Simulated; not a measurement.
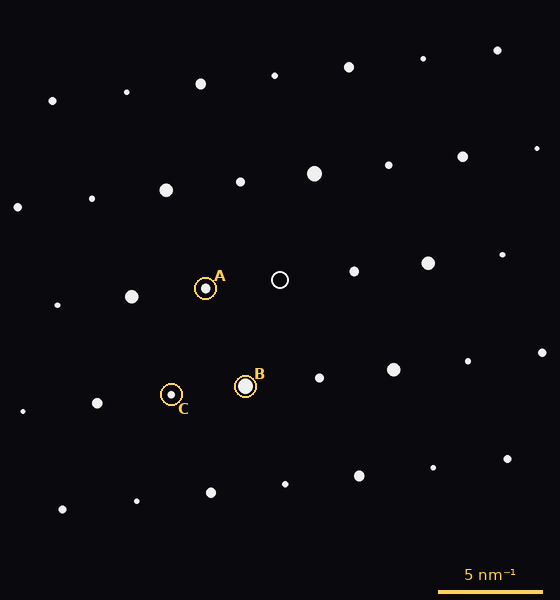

The pattern is a kinematic simulation for 80 kV electrons (no multiple scattering; isotropic B = 0.3 Å²). The zone axis points towards the electron source and the pattern is seen from the source side.

CuO, space group C2/c (No. 15), a = 4.68 Å, b = 3.47 Å, c = 5.12 Å, β = 98.73°. Structure: the input geometry of an electronic-structure calculation (not necessarily at equilibrium).

Spot A is indexed -1 1 0 and spot B -2 0 2.

Give hkl for C.

Answer. C = A + B = -3 1 2 (d = 1.312 Å).

Which zone axis is this?

Answer. The cross product of A and B is parallel to [111]; every spot obeys hu + kv + lw = 0.

Timing: the run behind this (4 atoms in its input) took 38 s (wall time) on 2 threads (processor not recorded). The program was a development build.
